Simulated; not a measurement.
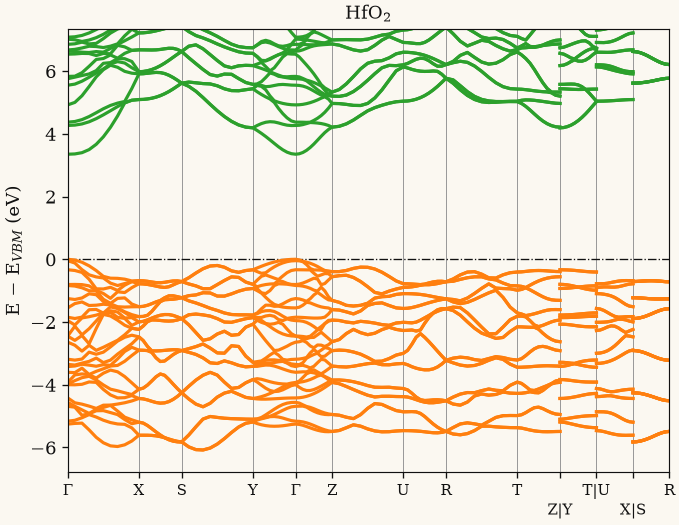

Band structure. Energies are counted from the top of the valence band.

Which Bravais lattice do the labels of the path belong to?

Answer. A primitive orthorhombic lattice: the path Γ–X–S–Y–Γ–Z–U–R–T–Z|Y–T|U–X|S–R runs through the special points of its Brillouin zone.

This input was run:

```yaml
crystal:
  lattice:
    - [5.556395, 0.0, 0.0]
    - [0.0, 3.333597, 0.0]
    - [0.0, 0.0, 6.504995]
  atoms:
    - { symbol: Hf, position: [0.748682, 0.75, 0.607871] }
    - { symbol: Hf, position: [0.251318, 0.25, 0.392129] }
    - { symbol: Hf, position: [0.248682, 0.75, 0.892129] }
    - { symbol: Hf, position: [0.751318, 0.25, 0.107871] }
    - { symbol: O, position: [0.639499, 0.25, 0.4234] }
    - { symbol: O, position: [0.360501, 0.75, 0.5766] }
    - { symbol: O, position: [0.139499, 0.25, 0.0766] }
    - { symbol: O, position: [0.860501, 0.75, 0.9234] }
    - { symbol: O, position: [0.520794, 0.25, 0.841453] }
    - { symbol: O, position: [0.479206, 0.75, 0.158547] }
    - { symbol: O, position: [0.020794, 0.25, 0.658547] }
    - { symbol: O, position: [0.979206, 0.75, 0.341453] }
hamiltonian:
  xc: pbesol
  pseudopotentials: { kind: paw }
kpoints:
  mp_grid: { grid: [5, 8, 4] }
  band_path:
    path:
      - [[0.0, 0.0, 0.0], [0.0, -0.5, 0.0], [-0.5, -0.5, 0.0], [-0.5, 0.0, 0.0], [0.0, 0.0, 0.0], [0.0, 0.0, -0.5], [0.0, -0.5, -0.5], [-0.5, -0.5, -0.5], [-0.5, 0.0, -0.5], [0.0, 0.0, -0.5]]
      - [[-0.5, 0.0, 0.0], [-0.5, 0.0, -0.5]]
      - [[0.0, -0.5, -0.5], [0.0, -0.5, 0.0]]
      - [[-0.5, -0.5, 0.0], [-0.5, -0.5, -0.5]]
    npoints: 10
scf:
  occupations: { method: fermi_dirac, width: 0.05 }
  n_extra_bands: 30
output:
  forces: true
  stress: true
  eigenvalues: true
  fatbands: false
```

System: HfO$_{2}$, space group Pnma, 12 atoms in the cell.

Computed with an electronic-structure code: PBEsol, built-in PAW, no spin polarisation, no spin-orbit coupling, 5×8×4 k mesh, 420 eV cutoff, Fermi-Dirac smearing of 0.05 eV.

Metal, semiconductor or insulator, and what is the gap?

Answer. A wide-gap semiconductor or insulator. The gap along this path is 3.35 eV and direct: both edges lie at Γ.

How many bands meet at the valence-band top?

Answer. The top valence level at Γ is a single band, not degenerate (spin aside). The next level lies only 0.04 eV lower.

How much do the top valence band and the lowest conduction band disperse along the path?

Answer. The top valence band spans 0.8 eV and the lowest conduction band 2.4 eV.

What are the direct gaps at U, Z and Y?

Answer. The direct gaps are 5.82 eV at U, 4.61 eV at Z and 4.53 eV at Y.

Spin-orbit coupling is left out, which matters for Hf. The PAW data sets were made with another functional. LDA, GGA and most meta-GGA functionals understate gaps. The cell is at −6 GPa in this functional. The usual form of HfO2 is monoclinic. In reduced coordinates of the cell that was run, X is (0, −0.5, 0), S is (−0.5, −0.5, 0), Y is (−0.5, 0, 0), Z is (0, 0, −0.5), U is (0, −0.5, −0.5), R is (−0.5, −0.5, −0.5) and T is (−0.5, 0, −0.5).

The PBEsol band structure behind this (12 atoms in its input) needed 21 s on 4 threads of AMD EPYC 7R43 (Zen 3), with a peak memory of 1.1 GiB. Launch command: `dft run input.yaml --threads 4 --pin off --max-ram 11264MiB --backend cpu --events-out ev --progress --plain --runs-dir out`. The host was shared, and the program was a development build.
